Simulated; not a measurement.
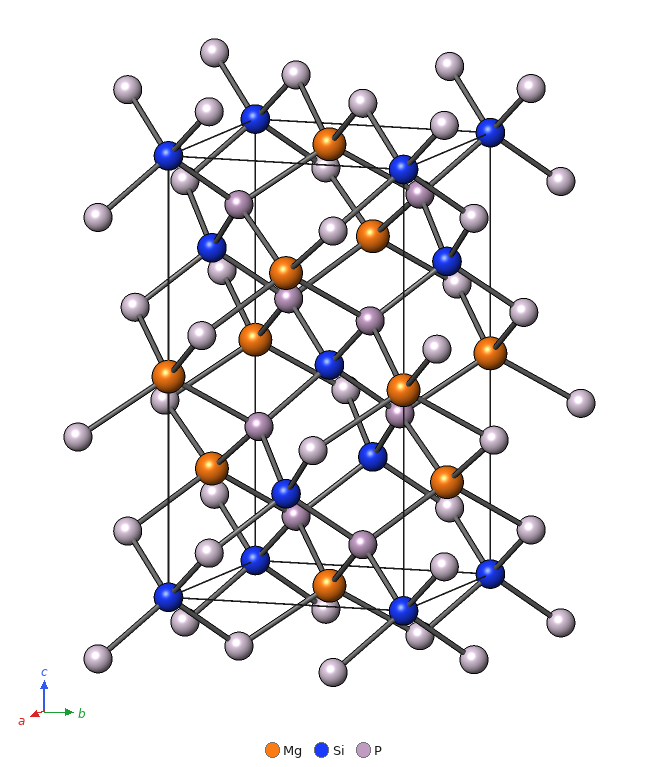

An orthographic ball-and-stick view of the structure, slightly off an axis. The parallelepiped is the conventional unit cell. Atoms of adjacent cells appear where they bond to atoms in the box, in fainter colours.

MgSiP$_{2}$, chalcopyrite, space group I-42d (No. 122), a = 5.720 Å, b = 5.720 Å, c = 10.201 Å, α = 90.00°, β = 90.00°, γ = 90.00°. Provenance: a structure as deposited in the Crystallography Open Database. Earlier steps of the study may have refined or changed the cell and positions. It went into a calculation with the program.

This one geometry was computed with an electronic-structure code (DFT, plane waves, PAW) at four levels of theory: PBE0, HSE06, r2SCAN and PBE. It was relaxed beforehand with r2SCAN.

Which level gives the highest pressure at this volume, and what does that say about its equilibrium volume?

Answer. Highest: PBE (1.3 GPa), which points to the largest equilibrium volume. Lowest, with the smallest volume: PBE0 (-0.4 GPa), HSE06 (-0.2 GPa) and r2SCAN (0.0 GPa). Levels within 0.5 GPa of each other can't be told apart.

How does the band gap change with the level of theory?

Answer. PBE: a gap of 1.35 eV, direct; r2SCAN: a gap of 1.62 eV, direct; HSE06: a gap of 2.00 eV, direct; PBE0: a gap of 2.67 eV, direct.

Collect the results in a table.

Answer.
| level | cutoff (eV) | k-mesh of the run's cell | gap (eV) | pressure (GPa) |
| --- | --- | --- | --- | --- |
| PBE0 | 420 | 4×4×4 | 2.67 | -0.4 |
| HSE06 | 420 | 4×4×4 | 2.00 | -0.2 |
| r2SCAN | 500 | 6×6×6 | 1.62 | 0.0 |
| PBE | 420 | 6×6×6 | 1.35 | 1.3 |

Gaps are taken on the k-mesh or band path of each run.

Wall time of the runs with 8 atoms in the input: PBE band structure, 15 s on 2 threads; r2SCAN single point, 16 s on 2 threads; PBE0 single point, 31 s on one NVIDIA H100 GPU, with 2 threads; HSE06 single point, 54 s on one NVIDIA H100 GPU, with 2 threads. They ran on 2 threads of AMD EPYC 7R13 (Zen 3), plus one NVIDIA H100 GPU for 2 of the runs. The times give a sense of scale, and aren't a controlled comparison. The hosts were shared, and the program was a development build.
